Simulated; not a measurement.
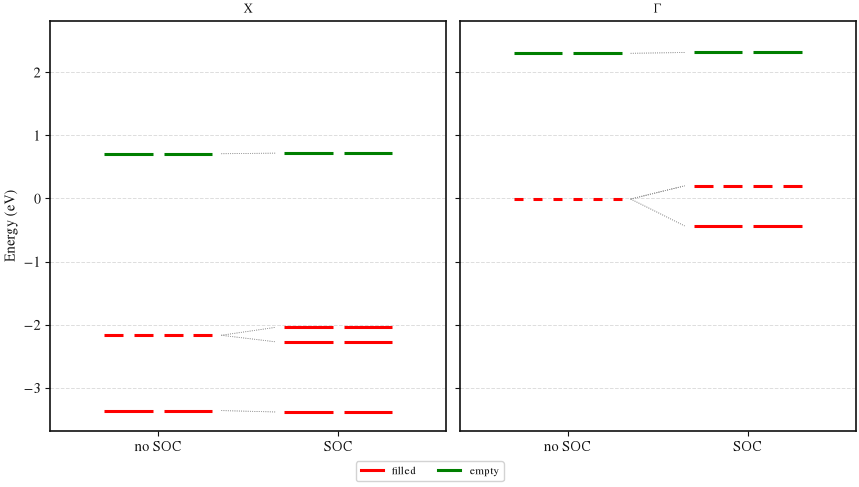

Levels at X and Γ, each bar one state with spin counted. Zero is the valence top without spin-orbit coupling, and the two sets are aligned on the mean of the six top valence states at X.

System: Li$_{3}$Sb, space group Fm-3m, 4 atoms in the primitive cell, relaxed with r2SCAN; cubic a = 6.543 Å. Run without spin-orbit coupling: PBE, built-in PAW set, 8×8×8 k mesh, 420 eV cutoff, Fermi-Dirac smearing of 0.02 eV. Run with it: PBE, built-in PAW set, 8×8×8 k mesh, 420 eV cutoff, Fermi-Dirac smearing of 0.02 eV. Neither carries moments.

How does spin-orbit coupling change the valence top at X?

Answer. Without it a twofold level lies 1.193 eV above a single one. The coupling mixes them into three pairs, the lower two 0.228 and 1.340 eV under the top one.

What happens to the direct gaps?

Answer. The vertical gap goes from 2.88 to 2.76 eV at X and from 2.31 to 2.11 eV at Γ.

And the smallest gap over all k points computed?

Answer. It narrows from 0.71 eV (valence top at (−0.073, 0, 0.073) in reduced coordinates, conduction bottom at X) to 0.52 eV (valence top at Γ, conduction bottom at X).

LDA, GGA and most meta-GGA functionals understate gaps.

Cost: of two timed runs behind this (inputs of 4 atoms), the shorter took 0.9 s of wall time and the longer 8.3 s, on 2 to 4 threads of Arm Neoverse V1 or Arm Neoverse V2. Of these: PBE single point, 0.9 s on 4 threads. The hosts were shared, and the program was a development build.
